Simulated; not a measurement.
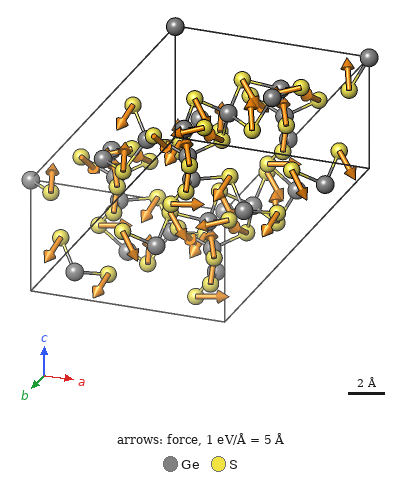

Starting geometry of solid GeS₂ (a generated structure, set up in Fdd2) with the computed forces as orange arrows. Style: ball-and-stick. Shown: the conventional cell (4 times the calculation's cell), from a free direction. Lengths and directions refer to the drawn axes.

These are results of an electronic-structure code, DFT, PBE, plane-wave PAW, default files, scalar-relativistic, frozen cores, not measurements. Set-up: plane-wave cutoff 420 eV; k-point mesh 6 × 6 × 6; occupations fermi dirac; smearing width 0.02 eV; no spin polarisation; potentials kind: paw, frozen_core: stored; atoms relaxed in a fixed cell; force threshold 0.02 eV/Å; at most 60 steps.

> What follows when this structure is relaxed?

It isn't relaxed: the largest force vector, on S atoms, is 0.40 eV/Å. The final displacements follow the starting forces only in part (cosine between the two patterns 0.82). Over 2 geometry steps the energy falls by 87.0 meV per cell of the calculation. The largest force component goes from 0.4 to 0.017 eV/Å. The largest moves, 0.049 Å, are those of S atoms. By element the largest moves are S 0.049 Å, Ge 0.026 Å. The cell stays as it was. Among the contacts that change: Ge–S 2.278 → 2.254 Å, Ge–S 2.256 → 2.233 Å. The space group stays Fdd2 (No. 43). The run took 45 s on 4 threads of AMD EPYC 9R45 96-Core Processor (Zen 5) (shared host), peak memory 2.7 GiB.
